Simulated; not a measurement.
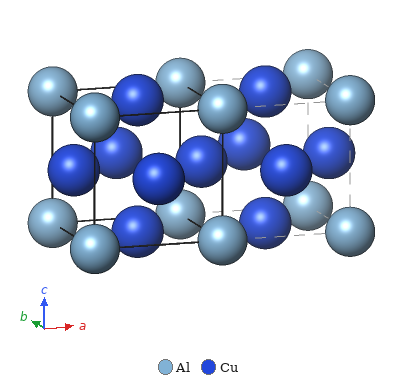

The crystal in a spheres-only representation, seen from a general direction. The solid frame is a single conventional unit cell within a 2×1×1 block. Cell: a = 3.824 Å, b = 3.824 Å, c = 3.824 Å, α = 90.00°, β = 90.00°, γ = 90.00°.

- The formula is AlCu$_{3}$.
- It belongs to space group Pm-3m (No. 221) and has a primitive cubic lattice.
- Prototype: Cu₃Au (L1₂) type.
- With Z = 1, the cell contains 1 Al, 3 Cu.
- Each Al atom is coordinated by twelve Cu in a cuboctahedral arrangement at about 2.7 Å. About every Cu there are eight Cu and four Al in a cuboctahedral arrangement (about 2.7 Å to Cu, 2.7 Å to Al).

Its origin is a structure listed in the Materials Project. The cell was then strained or its atoms displaced on purpose. The program was used for an electronic-structure calculation on it.

At this level of theory the run's own cell isn't at rest (stretched, at -16 GPa), so its distances can differ from those at equilibrium, the more so the softer the solid.

The r2SCAN single point behind this (4 atoms in its input) took 10 s (wall time) on 2 threads of virtual AMD Turin (Zen 5), with a peak memory of 0.65 GiB. The host was shared, so the time is rough. The program was a development build.
